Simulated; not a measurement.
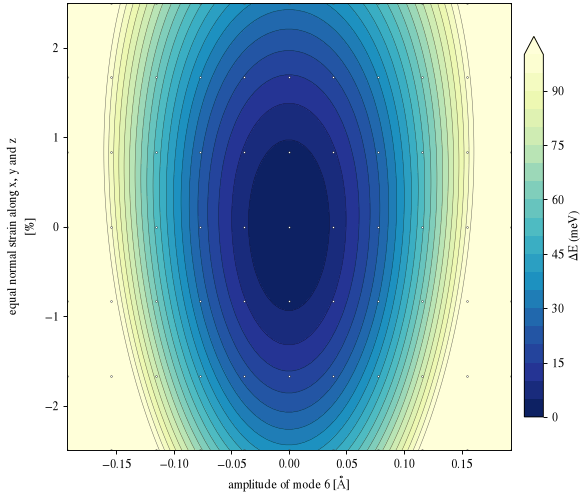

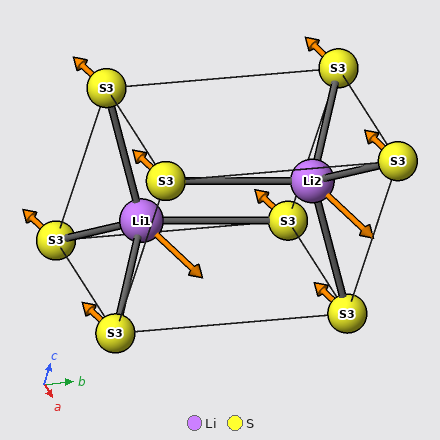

Energy landscape of Li₂S (Fm-3m, No. 225; 3 atoms in the cell). The energy is mapped over a normal mode and a strain (zone-centre modes of the 3-atom cell of this scan) (x, y and z along the cube axes). Coordinates scanned: (1) amplitude of mode 6 (332 cm⁻¹), largest displacement in the unstrained cell; (2) equal normal strain along x, y and z. Nothing is relaxed (the pattern is fixed in fractional coordinates). The scan uses an 11 × 7 grid; 42 points were computed and 35 follow by symmetry. Points are written as (first, second). Energies: meV per cell, counted from the lowest grid point. All numbers below come from an electronic-structure code, DFT r2SCAN, scalar-relativistic, plane waves, PAW. Settings: cutoff 520 eV, k-mesh 8×8×8, gaussian smearing 0.05 eV, no spin polarisation.

Drawn: filled contours, dots at the grid points, one colour for all values above the top of the scale. Between grid points the surface is interpolated. The second picture is the structure at the lowest point

> Summarise what can be read from the map.

The lowest grid point is at (0.000 Å, 0.00 %). It is the only kind of minimum in the scanned range. The highest grid point, (−0.193 Å, −2.50 %), lies 221 meV above the lowest. The gap on the k-mesh is 3.9 eV at the lowest point and runs from 3.7 to 3.9 eV over the map.

The input of one point:

```yaml
crystal:
  lattice:
    - [0.0, 2.8452833938, 2.8452833938]
    - [2.8452833938, 0.0, 2.8452833938]
    - [2.8452833938, 2.8452833938, 0.0]
  atoms:
    - { symbol: Li, position: [0.25, 0.25, 0.25] }
    - { symbol: Li, position: [0.75, 0.75, 0.75] }
    - { symbol: S, position: [0.0, 0.0, 0.0] }
basis:
  ecutwfc: 520.0
kpoints:
  mp_grid: { grid: [8, 8, 8] }
hamiltonian:
  xc: r2scan
scf:
  occupations: { method: gaussian, width: 0.05 }
output:
  forces: true
  stress: true
  eigenvalues: true
  write_density: true
  write_potential: true
  elf: true
  volumetric_format: npy
```

Each point was launched as `dft run input.yaml --threads 1 --pin off --max-ram 2048MiB --backend cpu --events-out ev --progress --plain --runs-dir out`. Time for the 42 points that were run: 5.2 min on 1 thread of Arm Neoverse V1, on a shared host.
